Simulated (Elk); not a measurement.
**AlPt: 6 runs along one coordinate**

System: AlPt (2 atoms in the cell).
Method: Kohn-Sham DFT of a periodic cell, PBEsol, APW+lo converged, no spin polarisation (Elk 11.2.3 (patched build)).

The 6 runs differ only in the geometry, by an even scaling of the cell at fixed fractional positions. The structure derives from a Materials Project entry.

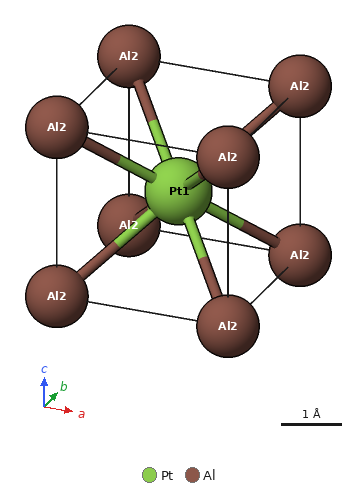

Figure 1. The structure of run 4 (ball-and-stick view of the cell of the calculation, seen at an oblique angle; atoms are numbered from 1 in the order of the input). An atom can appear more than once, as a periodic image.

## The input (elk.in) of run 4
```
tasks
  0

xctype
  22

rgkmax
  10.0

gmaxvr
  20.0

lmaxapw
  10

lmaxo
  8

nrmtscf
  1.5

nxlo
  2

lorbcnd
  .true.

nempty
  8

epspot
  1e-06

epsengy
  1e-05

maxscl
  120

stype
  3

swidth
  0.001837466

tforce
  .true.

sppath
  './'

avec
  5.88086627141 0.00000000000 0.00000000000
  0.00000000000 5.88086627141 0.00000000000
  0.00000000000 0.00000000000 5.88086627141

atoms
  2
  'Pt.in'
  1
  0.5000000000 0.5000000000 0.5000000000   0.000 0.000 0.000
  'Al.in'
  1
  0.0000000000 0.0000000000 0.0000000000   0.000 0.000 0.000

ngridk
  9 9 9
```

## Species file Pt.in of run 4
```
 'Pt'                                       : spsymb
 'platinum'                                 : spname
  -78.0000                                  : spzn
   355605.4401                              : spmass
  0.226455E-06    2.6500    42.0382    700    : rminsp, rmt, rmaxsp, nrmt
  22                                        : nstsp
   1   0   1   2.00000  T                   : nsp, lsp, ksp, occsp, spcore
   2   0   1   2.00000  T
   2   1   1   2.00000  T
   2   1   2   4.00000  T
   3   0   1   2.00000  T
   3   1   1   2.00000  T
   3   1   2   4.00000  T
   3   2   2   4.00000  T
   3   2   3   6.00000  T
   4   0   1   2.00000  T
   4   1   1   2.00000  T
   4   1   2   4.00000  T
   4   2   2   4.00000  T
   4   2   3   6.00000  T
   4   3   3   6.00000  F
   4   3   4   8.00000  F
   5   0   1   2.00000  T
   5   1   1   2.00000  F
   5   1   2   4.00000  F
   5   2   2   4.00000  F
   5   2   3   5.00000  F
   6   0   1   1.00000  F
   1                                        : apword
    0.1500   0  F                           : apwe0, apwdm, apwve
   0                                        : nlx
   7                                        : nlorb
   0   2                                    : lorbl, lorbord
    0.1500   0  F                           : lorbe0, lorbdm, lorbve
    0.1500   1  F
   1   2                                    : lorbl, lorbord
    0.1500   0  F                           : lorbe0, lorbdm, lorbve
    0.1500   1  F
   2   2                                    : lorbl, lorbord
    0.1500   0  F                           : lorbe0, lorbdm, lorbve
    0.1500   1  F
   3   2                                    : lorbl, lorbord
    0.1500   0  F                           : lorbe0, lorbdm, lorbve
    0.1500   1  F
   3   2                                    : lorbl, lorbord
    0.1500   0  F                           : lorbe0, lorbdm, lorbve
   -2.5235   0  T
   1   2                                    : lorbl, lorbord
    0.1500   0  F                           : lorbe0, lorbdm, lorbve
   -1.9151   0  T
   2   2                                    : lorbl, lorbord
    0.1500   0  F                           : lorbe0, lorbdm, lorbve
   -0.2143   0  T
```

## Species file Al.in of run 4
```
 'Al'                                       : spsymb
 'aluminium'                                : spname
  -13.0000                                  : spzn
   49184.33496                              : spmass
  0.554700E-06    2.0800    55.3437    400    : rminsp, rmt, rmaxsp, nrmt
   6                                        : nstsp
   1   0   1   2.00000  T                   : nsp, lsp, ksp, occsp, spcore
   2   0   1   2.00000  T
   2   1   1   2.00000  F
   2   1   2   4.00000  F
   3   0   1   2.00000  F
   3   1   1   1.00000  F
   1                                        : apword
    0.1500   0  F                           : apwe0, apwdm, apwve
   0                                        : nlx
  4    : nlorb
   0   2                                    : lorbl, lorbord
    0.1500   0  F                           : lorbe0, lorbdm, lorbve
    0.1500   1  F
   1   2                                    : lorbl, lorbord
    0.1500   0  F                           : lorbe0, lorbdm, lorbve
    0.1500   1  F
   1   2                                    : lorbl, lorbord
    0.1500   0  F                           : lorbe0, lorbdm, lorbve
   -2.5562   0  T
   2   2
    0.3000   0  F
    0.3000   1  F
```

Command:
```bash
OMP_NUM_THREADS=2 elk
```

Lattice vectors (Å) and fractional positions of run 4:
```
   3.112020    0.000000    0.000000
   0.000000    3.112020    0.000000
   0.000000    0.000000    3.112020
Pt  0.500000  0.500000  0.500000
Al  0.000000  0.000000  0.000000
```

Run 2 has the same physical settings and fractional positions; its lattice vectors (Å) are:
```
   3.049763    0.000000    0.000000
   0.000000    3.049763    0.000000
   0.000000    0.000000    3.049763
```

## Results, with one run withheld

| run | volume per atom (Å³) | free energy per atom, from the lowest run given (meV) |
| --- | --- | --- |
| 1 | 13.888 | 8.61 |
| 2 | 14.183 | ? |
| 3 | 14.478 | 0.00 |
| 4 | 15.069 | 20.51 |
| 5 | 15.365 | 39.72 |
| 6 | 15.660 | 63.99 |

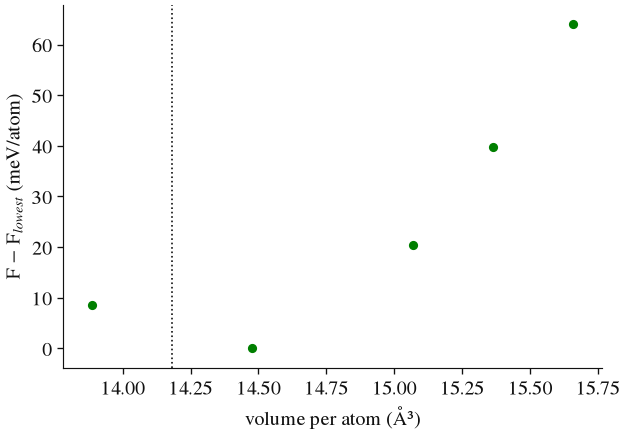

Figure 2. Free energy per atom of the runs given; the dotted line marks run 2.

What should run 2 give?

A cubic polynomial in V^(−2/3) (the Birch–Murnaghan form), fitted to the 5 runs given, misses them by at most 0.01 meV per atom. With x = V^(−2/3) − 0.16538 Å⁻², it reads F = 10.702 − 5664.5 x + 6.8853e+05 x² + 1.5664e+06 x³ (meV per atom). At run 2 it gives 0.23 meV per atom, and the run itself gives 0.22. The fit has its minimum at 14.338 Å³ per atom, where V d²F/dV² gives 202 GPa: the bulk modulus at this level, since symmetry fixes the shape and the positions.

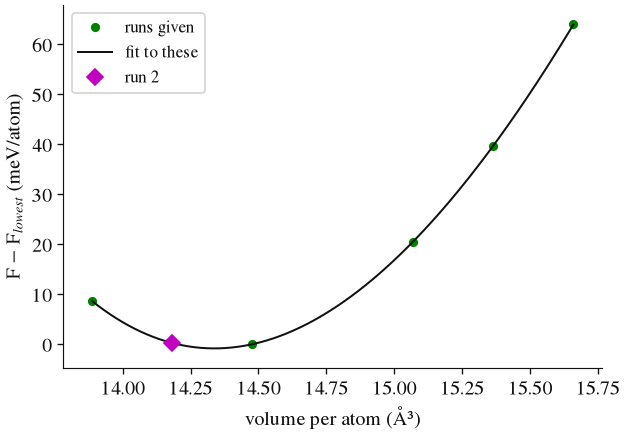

Figure 3. The fit and the withheld run.

## End of the output (run 2)
```
[...]
 interstitial                :    2.689813363
 muffin-tins (core leakage)
  species : 1 (Pt)
   atom 1                    :    77.26991636     (  0.3575938338E-03)
  species : 2 (Al)
   atom 1                    :    11.04027027     (  0.9009569720E-03)
 total in muffin-tins        :    88.31018664
 total calculated charge     :    90.99886930
 total charge                :    91.00000000
 error                       :   0.1130700359E-02

┌──────────────────────────────┐
│ Self-consistent loop stopped │
└──────────────────────────────┘

Warning : core states of species 1 leak from the muffin-tin :   0.3575938338E-03

Warning : core states of species 2 leak from the muffin-tin :   0.9009569720E-03

Wrote STATE.OUT

Warning : forces can be off the total's slope at a low rgkmax or by a GGA

Forces :
 species :    1 (Pt)
  atom :    1
   Hellmann-Feynman          :    -0.00000000    0.00000000    0.00000000
   IBS                       :     0.00000000   -0.00000000    0.00000000
   total force               :     0.00000000    0.00000000    0.00000000
   total magnitude           :     0.00000000
 species :    2 (Al)
  atom :    1
   Hellmann-Feynman          :     0.00000000    0.00000000    0.00000000
   IBS                       :    -0.00000000   -0.00000000    0.00000000
   total force               :    -0.00000000   -0.00000000    0.00000000
   total magnitude           :     0.00000000
```

Warnings of the run: core states of species 1 leak from the muffin-tin; core states of species 2 leak from the muffin-tin; forces can be off the total's slope: 2 to 8 per cent in diamond at rgkmax 7 and under, 4e-4 Ha/bohr in iron by PBE: check them with a larger rgkmax. Spin–orbit coupling is left out, which matters for Pt.

Cost: 6 timed runs behind this (PBEsol equation of state; inputs of 2 atoms) took 32 to 36 s of wall time each (median 33 s), on 2 threads of Arm Neoverse V2. The hosts were shared with other jobs, which can slow a run.
